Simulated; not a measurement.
The structure in question:

```cif
data_structure
_symmetry_space_group_name_H-M 'P 1'
_symmetry_Int_Tables_number 1
_cell_length_a 4.1749
_cell_length_b 4.1749
_cell_length_c 4.1749
_cell_angle_alpha 90.000
_cell_angle_beta 90.000
_cell_angle_gamma 90.000
_cell_volume 72.77
loop_
_atom_site_label
_atom_site_type_symbol
_atom_site_fract_x
_atom_site_fract_y
_atom_site_fract_z
_atom_site_occupancy
Sr1 Sr 0.00000 0.00000 0.00000 1
Tl1 Tl 0.50000 0.50000 0.50000 1
```

> Say what kind of structure these coordinates give.

The material is SrTl. The atoms follow space group Pm-3m (No. 221); the Bravais lattice is primitive cubic. It belongs to the family called caesium chloride (CsCl, B2) type. The cell has 2 atoms, namely 1 Sr, 1 Tl. The Sr atoms are each bonded to eight Tl in a cubic arrangement at 3.62 Å. Each Tl atom is coordinated by eight Sr in a cubic arrangement at 3.62 Å. The bonds build a three-dimensional framework.

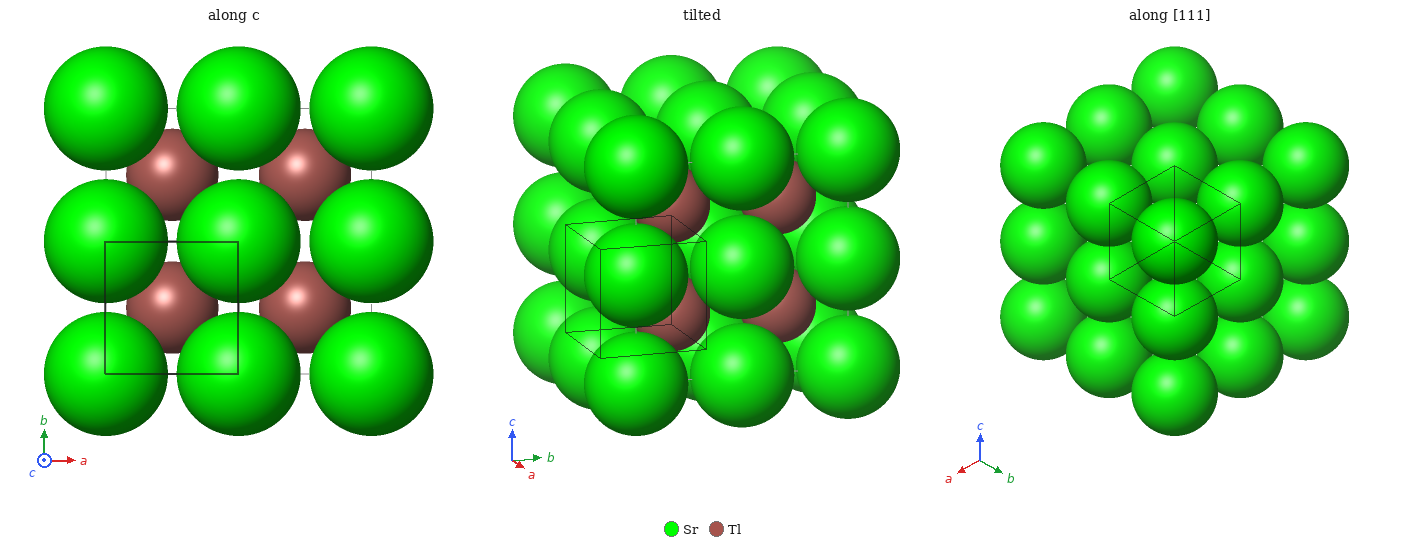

Structure drawing (space-filling), viewed along the c axis, slightly off an axis and along [111]. Shown are 2×2×2 repeats of the conventional unit cell, one of them outlined in solid lines.

It goes back to a structure as deposited in the Crystallography Open Database. The cell was then strained or its atoms displaced on purpose. A calculation with the program used it as input.

Time and hardware: the PBE single point behind this (2 atoms in its input) took 1.7 s (wall time) on one thread (processor not recorded). The program was a development build.
